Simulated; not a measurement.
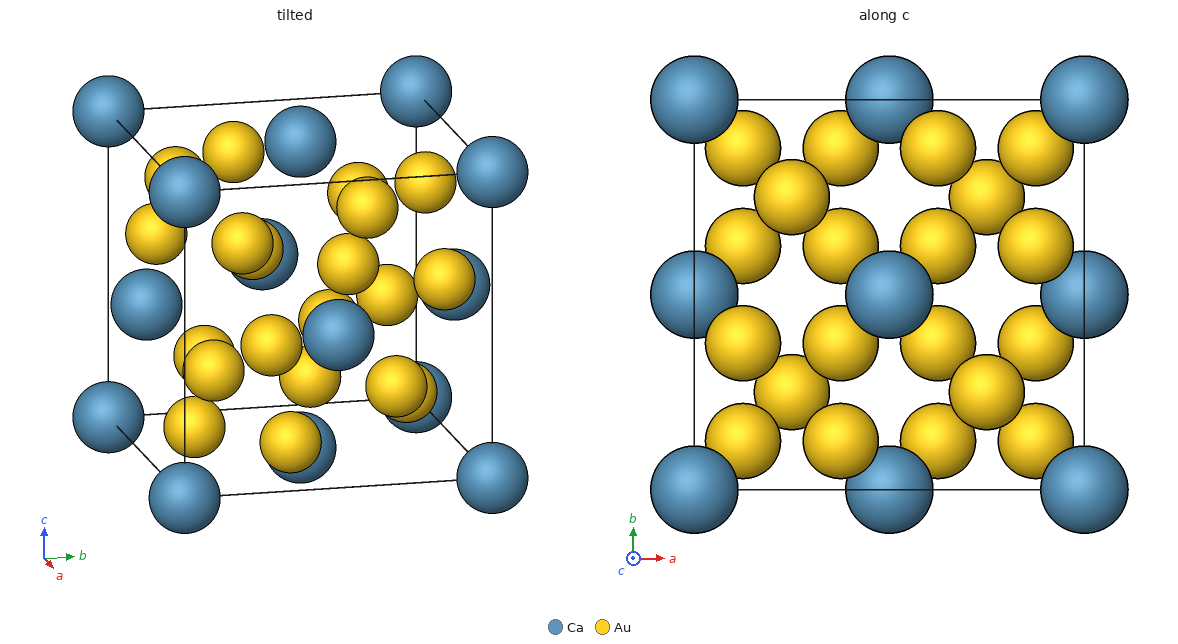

Drawn in the spheres-only manner and seen slightly off an axis and along the c axis. The wireframe shows the conventional unit cell.

Count the atoms and give the formula.

CaAu5. The cell holds 4 Ca, 20 Au, counting shared atoms by their share.

State the lattice type.

Face-centred cubic.

The structure was taken from a structure as deposited in the Crystallography Open Database. What is shown is the relaxed result from the program, DFT PBEsol, scalar-relativistic, plane waves, PAW.

The PBEsol cell relaxation behind this (6 atoms in its input) took 2.6 min (wall time) on one thread of Arm Neoverse V1. The host was shared, so the time is rough. The program was a development build.
